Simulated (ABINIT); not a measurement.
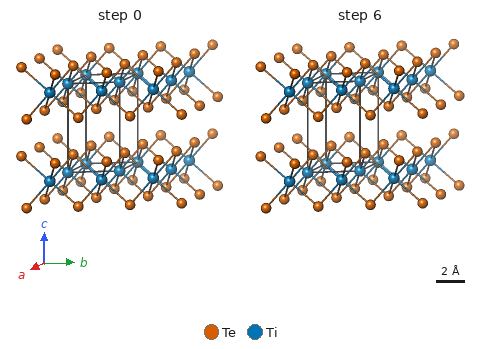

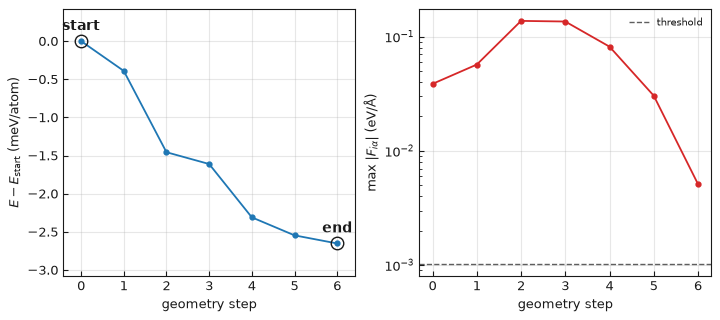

First and last geometry of a relaxation of a crystal of TiTe₂ (set up in P-3m1), with the history of the run. Style: ball-and-stick. Shown: the cell of the calculation, repeated 2 × 2 × 1 with one cell outlined, slightly off an axis.

The run lets cell and atoms move.

Method: ABINIT, Kohn-Sham DFT of a periodic cell, PBE, PseudoDojo NC SR PBE v0.4.1 standard.

Input file:
```
# Pseudopotentials
pp_dirpath "./"
pseudos "Te.upf, Ti.upf"

# Structure
acell 3*1.0
rprim
     7.1374955727     0.0000000000     0.0000000000
    -3.5687477864     6.1812524854     0.0000000000
     0.0000000000     0.0000000000    12.2794403578
ntypat 2
znucl 52 22
natom 3
typat 1 1 2
chkprim 0
chksymtnons 0
tolsym 1.0e-6
xred
            1/3            2/3   0.7372000000
            2/3            1/3   0.2628000000
            0.0            0.0            0.0

# Plane-wave basis
ecut 1142.878222 eV
ecutsm 0.5

# k points
kptopt 1
ngkpt 6 6 3
nshiftk 1
shiftk 0.0 0.0 0.0

# Exchange and correlation
ixc 11

# Bands and occupations
nband 27
occopt 3
tsmear 0.05 eV

# SCF cycle
nstep 80
tolvrs 1.0e-12

# Output
iomode 3
prteig 0
prtebands 0
prtwf 0
prtden 0

# Relaxation
ionmov 2
optcell 2
ntime 50
tolmxf 2.0e-5
dilatmx 1.08
```

Run as
```bash
abinit run.abi > log 2>&1
```

> Read the history and describe the run.

The run was cut off at its time limit before the relaxation converged, so the last structure is only a point on the way. The largest moves relative to the cell, 0.033 Å, are those of Te atoms. Ti stays in place. The volume changes by +3.2 %, with a = b 3.777 → 3.817 Å (+1.1 %), c 6.498 → 6.567 Å (+1.1 %). Near-neighbour distances that change, for instance: Te–Ti 2.770 → 2.779 Å. The space group stays P-3m1 (No. 164). After 6 geometry steps the energy has fallen by 2.7 meV per atom. The largest force component goes from 0.039 to 0.0051 eV/Å. Pressure: 0.90 GPa at the start and 0.00 GPa at the end. Cost: 25 min on 1 thread of Arm Neoverse V1, with other jobs on the host, peak memory 0.17 GiB.

Limits of the set-up: without a dispersion correction the spacing of layers or molecules that only dispersion holds together is unreliable.
